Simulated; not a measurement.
# GaCu3 (Pm-3m): convergence with ecutrho ratio

Aim: find how far ecutrho ratio must go before the results for GaCu3 settle, at r2SCAN. This setting moves, with any that are tied to it; all else stays.

All numbers are computed with an electronic-structure code; they aren't measurements. Logs are shortened: lines on timing, memory, paths and dates and some standing lists are left out, and cuts for length are marked.

## Step 1: The crystal as given

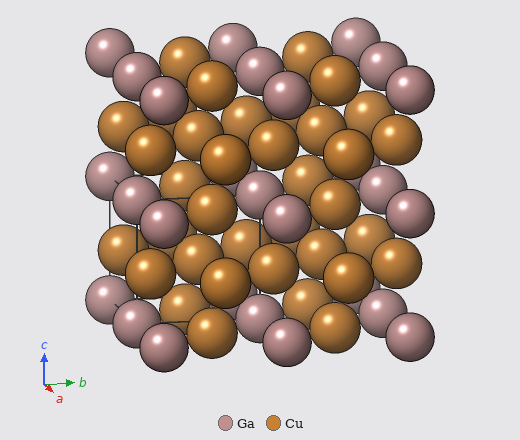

The structure, seen slightly off an axis (gallium pink, copper orange).

The cell comes from a database or a generator and needn't be the stable form of this composition.

## Step 2: With ecutrho ratio 4

The input, input.yaml:

```yaml
crystal:
  lattice:
    - [3.64539486, 0.0, 0.0]
    - [0.0, 3.64539486, 0.0]
    - [0.0, 0.0, 3.64539486]
  atoms:
    - { symbol: Ga, position: [0.0, 0.0, 0.0] }
    - { symbol: Cu, position: [0.0, 0.5, 0.5] }
    - { symbol: Cu, position: [0.5, 0.5, 0.0] }
    - { symbol: Cu, position: [0.5, 0.0, 0.5] }
hamiltonian:
  xc: r2scan
  pseudopotentials: { kind: nc_fr, accuracy: standard }
magnetization:
  noncollinear: true
  spin_orbit: true
kpoints:
  mp_grid: { grid: [6, 6, 6] }
scf:
  occupations: { method: fermi_dirac, width: 0.1 }
output:
  forces: true
  stress: true
  eigenvalues: true
basis:
  ecutrho_ratio: 4
```

Potentials or basis: PseudoDojo standard (PBE files).

Run with:

```
$ dft run input.yaml --threads 2 --pin off --max-ram 5632MiB --backend cpu --events-out ev --progress --plain --runs-dir out
```

Wall time 71 s (2 threads of Arm Neoverse V2, shared host); peak memory 1.3 GiB.

Results:

- Free energy: -17660.8315 eV
- Pressure: -1.0 GPa
- Band gap on the k mesh: none (metal or under the smearing width)

## Step 3: With ecutrho ratio 5

input.yaml, as its differences from that of step 2:

```diff
@@ -25,2 +25,2 @@
 basis:
-  ecutrho_ratio: 4
+  ecutrho_ratio: 5
```

Potentials or basis: PseudoDojo standard (PBE files).

Run with:

```
$ dft run input.yaml --threads 2 --pin off --max-ram 5632MiB --backend cpu --events-out ev --progress --plain --runs-dir out
```

Run time: 73 s. Hardware: 2 threads of Arm Neoverse V2, shared host; peak memory 1.4 GiB.

What came out:

| Item | Value |
| --- | --- |
| Free energy | -17660.8315 eV |
| Pressure | -1.0 GPa |
| Band gap on the k mesh | none (metal or under the smearing width) |

## Step 4: With ecutrho ratio 6

input.yaml, as its differences from that of step 3:

```diff
@@ -25,2 +25,2 @@
 basis:
-  ecutrho_ratio: 5
+  ecutrho_ratio: 6
```

Run with:

```
$ dft run input.yaml --threads 2 --pin off --max-ram 5632MiB --backend cpu --events-out ev --progress --plain --runs-dir out
```

It took 91 s on 2 threads of Arm Neoverse V2, shared host; peak memory 1.6 GiB.

Results:

```
Free energy            : -17660.8315 eV
Pressure               : -1.0 GPa
Band gap on the k mesh : none (metal or under the smearing width)
```

## Step 5: With ecutrho ratio 8

input.yaml, as its differences from that of step 4:

```diff
@@ -25,2 +25,2 @@
 basis:
-  ecutrho_ratio: 6
+  ecutrho_ratio: 8
```

Run with:

```
$ dft run input.yaml --threads 2 --pin off --max-ram 5632MiB --backend cpu --events-out ev --progress --plain --runs-dir out
```

Wall time 1.7 min (2 threads of Arm Neoverse V2, shared host); peak memory 1.9 GiB.

Results (log left out):

| Item | Value |
| --- | --- |
| Free energy | -17660.8315 eV |
| Pressure | -1.0 GPa |
| Band gap on the k mesh | none (metal or under the smearing width) |

## Step 6: With ecutrho ratio 10

input.yaml, as its differences from that of step 5:

```diff
@@ -25,2 +25,2 @@
 basis:
-  ecutrho_ratio: 8
+  ecutrho_ratio: 10
```

Potentials or basis: PseudoDojo standard (PBE files).

Run with:

```
$ dft run input.yaml --threads 2 --pin off --max-ram 5632MiB --backend cpu --events-out ev --progress --plain --runs-dir out
```

Wall time 2.4 min (2 threads of Arm Neoverse V2, shared host); peak memory 2.5 GiB.

The run converged. Its results:

| Item | Value |
| --- | --- |
| Free energy | -17660.8315 eV |
| Pressure | -1.0 GPa |
| Band gap on the k mesh | none (metal or under the smearing width) |

## Step 7: With ecutrho ratio 12

input.yaml, as its differences from that of step 6:

```diff
@@ -25,2 +25,2 @@
 basis:
-  ecutrho_ratio: 10
+  ecutrho_ratio: 12
```

Potentials or basis: PseudoDojo standard (PBE files).

Run with:

```
$ dft run input.yaml --threads 2 --pin off --max-ram 5632MiB --backend cpu --events-out ev --progress --plain --runs-dir out
```

The log of the run:

```text
Warning: hamiltonian.xc reads the kinetic-energy density τ on the library's norm-conserving files, and those of Ga, Cu were made for PBE. This build holds files of Ga, Cu that were made for r²SCAN, which a deck under this functional can read where it names no table (hamiltonian.pseudopotentials.accuracy or source), types no xc_functional and has no exact exchange, max_exx_coeff or level of output.embedding that keeps them out. To compare such runs, type hamiltonian.pseudopotentials: {kind: paw, frozen_core: stored} on both or, where PAW refuses one, {kind: nc, accuracy: standard}
Warning: RAYON_NUM_THREADS=2 ignored (pool sized by the plan → 2); use --threads N
Engine: dft, aarch64-unknown-linux-gnu
Pseudopotentials: kind: nc_fr
Pseudopotential: Ga, nc_fr, valence charge 13, recommended cutoff 1088.45545 eV (normal), Ga.nc_fr.paw (PseudoDojo's, or run here from an input of PseudoDojo's; its table is named by hamiltonian.pseudopotentials.accuracy)
Pseudopotential: Cu, nc_fr, valence charge 19, recommended cutoff 1251.723767 eV (normal), Cu.nc_fr.paw (PseudoDojo's, or run here from an input of PseudoDojo's; its table is named by hamiltonian.pseudopotentials.accuracy)
Functional definition: r2SCAN
  parameter k0 = 0.174
  parameter k1 = 0.065
  parameter a1 = 4.9479
  exchange = r2scan_x(k0 = k0, k1 = k1, a1 = a1)
  correlation = r2scan_c
non-collinear run that drives no moment, with spin-orbit: no starting moment large enough to seed its density (crystal.atoms[].spin), no starting occupations that ask for one, no magnetisation constraint and no magnetic field, so the semilocal B_xc is pinned to zero
Crystal: 4 atoms, lattice volume = 48.443 Å³
Basis set: ecut = 1251.723767 eV, 4945 PW (Γ), exchange–correlation on 300×300×300 points (64 copies of the dense FFT grid, shifted against one another)
Bands: 84, of which v1, the nominal top of the filled ones, is band 70 counted from 1 (69 counted from 0)
Symmetry: 48 space group operations + 48 with time reversal
Magnetic group: BNS 221.93 (UNI 1595), of the structure as read, at distance tolerance 3.6e-5 Å
k-points: 20 of 216
Projection manifold: j_resolved (fully-relativistic pseudo-atomic orbitals)
[... 31 lines left out ...]
  E_band       = -1102.039842
  E_kinetic    = 8834.405624
  E_local      = -14159.804373  (includes V_loc(G=0)·N_el)
  E_nonlocal   = -3771.426515
  E_hartree    = 5234.036192
  E_xc         = -2585.011653
  E_vxc        = -2695.253336  (∫ρ·V_xc dr)
  E_vtau       = 221.969604  (kinetic-family band-sum trace: ∫τ·v_τ [+ j·A + Jᵃ·Aᵃ] dr)
  E_ewald      = -11212.998081
  E_smearing   = -0.032729  (= −TS)
  E_closure    = -0.000000  (closes the sum)
  Σ components = -17660.831534   (vs F -17660.831534, Δ=0.00e0)
--- Forces (eV/Å), atoms counted from 1 ---
  atom   1  Ga     0.00000000     0.00000000    -0.00000000
  atom   2  Cu     0.00000000     0.00000000     0.00000000
  atom   3  Cu    -0.00000000    -0.00000000     0.00000000
  atom   4  Cu    -0.00000000    -0.00000000     0.00000000
  max |Σ_I F_I| component: 6.79e-28 eV/Å
--- Stress (GPa, compression-positive) ---
       -1.008805      -0.000000       0.000000
       -0.000000      -1.008805       0.000000
        0.000000       0.000000      -1.008805
  P = ⅓ Tr σ = -1.0088 GPa (-10.088 kbar)
--- Band table (eV; the first three rows and the last of 20) ---
  k-point 0: bands = ["-100.6492", "-100.6492", "-100.6372", "-100.6372", "-100.6372", "-100.6372", "-57.6882", "-57.6882", "-57.6882", "-57.6882", "-57.6507", "-57.6507", "-55.1198", "-55.1198", "-55.1198", "-55.1198", "-55.1072", "-55.1072", "-55.0784", "-55.0784", "-55.0222", "-55.0222", "-55.0222", "-55.0222", "1.8190", "1.8190", "1.8190", "1.8190", "2.2647", "2.2647", "2.2647", "2.2647", "2.2990", "2.2990", "5.5322", "5.5322", "11.6927", "11.6927", "12.6895", "12.6895", "12.6895", "12.6895", "12.8064", "12.8064", "12.8223", "12.8223", "12.8223", "12.8223", "14.2377", "14.2377", "14.2377", "14.2377", "14.3451", "14.3451", "14.8626", "14.8626", "14.8626", "14.8626", "15.0910", "15.0910", "15.2701", "15.2701", "15.3727", "15.3727", "15.3727", "15.3727", "16.7096", "16.7096", "16.7765", "16.7765", "16.7765", "16.7765", "21.1943", "21.1943", "22.7609", "22.7609", "22.7609", "22.7609", "27.9364", "27.9364", "28.0549", "28.0549", "28.0549", "28.0549"]
  k-point 1: bands = ["-100.6485", "-100.6485", "-100.6379", "-100.6379", "-100.6372", "-100.6372", "-57.6882", "-57.6882", "-57.6860", "-57.6860", "-57.6530", "-57.6530", "-55.1192", "-55.1192", "-55.1185", "-55.1185", "-55.1076", "-55.1076", "-55.0753", "-55.0753", "-55.0260", "-55.0260", "-55.0230", "-55.0230", "1.8215", "1.8215", "1.8271", "1.8271", "2.2678", "2.2678", "2.2756", "2.2756", "2.2990", "2.2990", "5.8642", "5.8642", "11.7248", "11.7248", "12.4542", "12.4542", "12.8197", "12.8197", "12.8405", "12.8405", "12.8509", "12.8509", "12.8775", "12.8775", "14.0583", "14.0583", "14.1122", "14.1122", "14.2494", "14.2494", "14.7142", "14.7142", "14.8432", "14.8432", "14.9129", "14.9129", "14.9889", "14.9889", "15.0414", "15.0414", "15.3325", "15.3325", "15.4095", "15.4095", "17.5926", "17.5926", "17.6264", "17.6264", "21.6947", "21.6947", "22.8711", "22.8711", "24.7010", "24.7010", "26.7499", "26.7499", "26.7706", "26.7706", "26.8878", "26.8878"]
  k-point 2: bands = ["-100.6467", "-100.6467", "-100.6397", "-100.6397", "-100.6372", "-100.6372", "-57.6883", "-57.6883", "-57.6803", "-57.6803", "-57.6587", "-57.6587", "-55.1181", "-55.1181", "-55.1154", "-55.1154", "-55.1092", "-55.1092", "-55.0668", "-55.0668", "-55.0360", "-55.0360", "-55.0248", "-55.0248", "1.8264", "1.8264", "1.8416", "1.8416", "2.2737", "2.2737", "2.2981", "2.2981", "2.2992", "2.2992", "6.8258", "6.8258", "10.6924", "10.6924", "12.3502", "12.3502", "12.8514", "12.8514", "12.9031", "12.9031", "12.9664", "12.9664", "13.2249", "13.2249", "13.7903", "13.7903", "13.8876", "13.8876", "14.1021", "14.1021", "14.1247", "14.1247", "14.5197", "14.5197", "14.5970", "14.5970", "14.6161", "14.6161", "14.7042", "14.7042", "14.9099", "14.9099", "15.3368", "15.3368", "19.2752", "19.2752", "19.3104", "19.3104", "22.0874", "22.0874", "23.2123", "23.2123", "24.1376", "24.1376", "24.1623", "24.1623", "24.9718", "24.9718", "26.4251", "26.4251"]
  k-point 19: bands = ["-100.6412", "-100.6412", "-100.6412", "-100.6412", "-100.6412", "-100.6412", "-57.6770", "-57.6770", "-57.6770", "-57.6770", "-57.6750", "-57.6750", "-55.1418", "-55.1418", "-55.1005", "-55.1005", "-55.1005", "-55.1005", "-55.0748", "-55.0748", "-55.0268", "-55.0268", "-55.0268", "-55.0268", "1.8301", "1.8301", "1.8301", "1.8301", "2.2419", "2.2419", "2.3256", "2.3256", "2.3256", "2.3256", "9.7691", "9.7691", "12.2937", "12.2937", "12.2992", "12.2992", "12.2992", "12.2992", "13.6187", "13.6187", "13.6187", "13.6187", "13.7796", "13.7796", "13.9649", "13.9649", "14.0060", "14.0060", "14.0060", "14.0060", "14.3448", "14.3448", "14.3732", "14.3732", "14.3732", "14.3732", "14.4970", "14.4970", "14.4970", "14.4970", "15.1034", "15.1034", "15.1894", "15.1894", "15.1894", "15.1894", "15.7750", "15.7750", "17.4275", "17.4275", "19.6211", "19.6211", "19.6768", "19.6768", "19.6768", "19.6768", "35.4555", "35.4555", "35.7169", "35.7169"]
```

Wall time 2.9 min (2 threads of Arm Neoverse V2, shared host); peak memory 2.9 GiB.

What came out:

```
Free energy            : -17660.8315 eV
Pressure               : -1.0 GPa
Band gap on the k mesh : none (metal or under the smearing width)
```

## Step 8: The series at a glance

```csv
ecutrho ratio,"energy less the tightest run, at zero smearing (meV/atom)",SCF cycles,CPU time (s),peak memory (GiB)
4,0.00,9,140,1.3
5,0.00,9,150,1.4
6,0.00,9,180,1.6
8,0.00,9,200,1.9
10,0.00,9,280,2.5
12,0.00,9,340,2.9
```

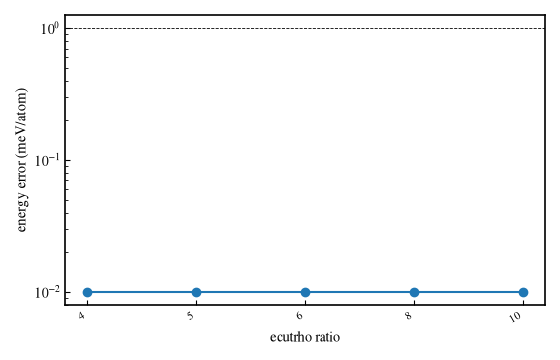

Size of the energy error against the tightest run, which is left out; errors under 0.01 meV/atom are drawn at 0.01, and the dashed line marks 1 meV/atom.

Against the tightest run, the energy stays within 1 meV/atom from 4 on. The tightest run that finished is the yardstick and may itself not be fully converged.

Caveats: the meta-GGA runs on potentials made for a GGA; the potentials were made for another functional, which shifts forces and pressure.
